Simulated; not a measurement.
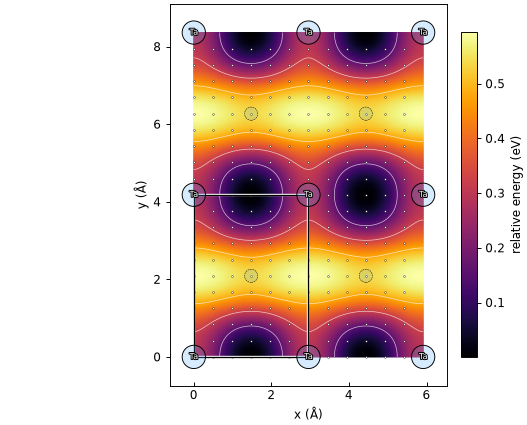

Cu on a Ta(110) slab cut from the Fm-3m phase, its upper half relaxed before the scan (16 atoms of substrate and one adsorbate in a 2 × 2 cell). Cu is moved over the surface cell at a fixed height above a rigid substrate; the origin of the map has the adsorbate above Ta13; the height is held at 2.50 Å. Places are given modulo a cell vector. The map is drawn in real space over the plane of the surface. The scan uses a 6 × 10 grid; 24 points were computed and 36 follow by symmetry. Places are given in fractions of the 1 × 1 surface cell. Energies are in eV, from the lowest grid point. The runs have no spin polarisation, so an open-shell adsorbate far from the surface lies too high. At a fixed height the lowest place need not be the adsorption site. Level of theory: DFT PBE+D3(BJ), scalar-relativistic, plane waves, PAW. Settings: cutoff 420 eV, k-mesh 5×4×1, gaussian smearing 0.1 eV, no spin polarisation.

Drawn: a smooth colour map with a few white contour lines, dots at the grid points, labelled circles for the atoms of the top layer and small ones for the second layer, the outline of one cell of the 2 × 2 shown. Between grid points the surface is interpolated.

The lowest grid point is at a bridge site between two Ta atoms, (3/6, 0/10) of the cell vectors. No other kind of well shows on this grid. The highest grid point, the trough between two rows of top atoms, (0/6, 5/10) of the cell vectors, lies 0.594 eV above the lowest. On the interpolated surface the easiest way out of the lowest well to its copy in the next cell or period passes a barrier of about 0.29 eV. At the lowest point the adsorbate has 2 Ta at 2.90 Å as nearest neighbours, at the highest 2 Ta at 3.26 Å.

The scan is repeated with another setting: the height is held at 3.40 Å; all else is set up alike.

> How does the landscape change?

The lowest place stays at a bridge site between two Ta atoms, (3/6, 0/10) of the cell vectors. The span from the lowest to the highest grid point shrinks from 0.594 to 0.320 eV. The easiest pass out of the lowest well goes from about 0.29 to about 0.011 eV on the interpolated surfaces. In the new map: at the lowest point the adsorbate has 2 Ta at 3.71 Å as nearest neighbours, at the highest 2 Ta at 3.99 Å.

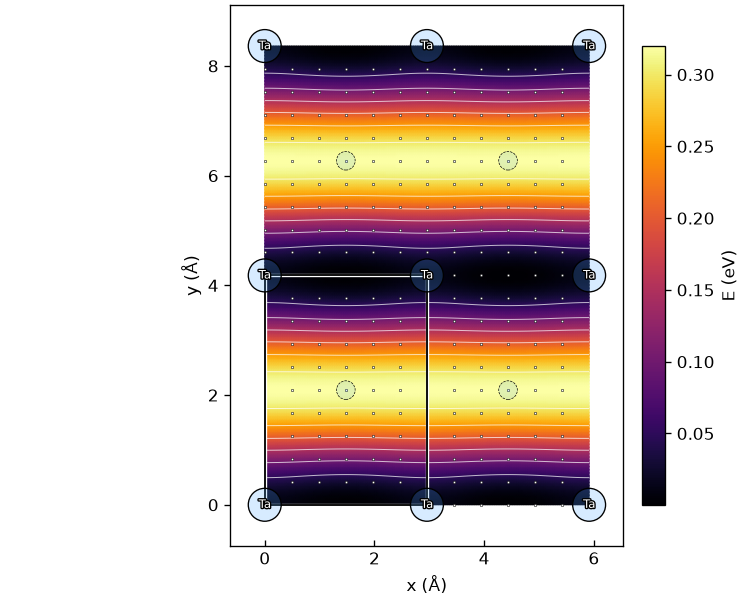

The map after the change, on a colour scale of its own. Drawn: a smooth colour map with a few white contour lines, dots at the grid points, labelled circles for the atoms of the top layer and small ones for the second layer, the outline of one cell of the 2 × 2 shown. Between grid points the surface is interpolated.

PAW datasets: the set soft_1.

Timing: of two timed runs behind this (inputs of 17 atoms), the shorter took 24 min of wall time and the longer 37 min, on 4 threads of Intel Xeon 6975P-C (Granite Rapids). Launch command: `dft run input.yaml --threads 4 --pin off --max-ram 12288MiB --backend cpu --events-out ev --progress --plain --runs-dir out`. The hosts were shared with other jobs. The program was a development build.
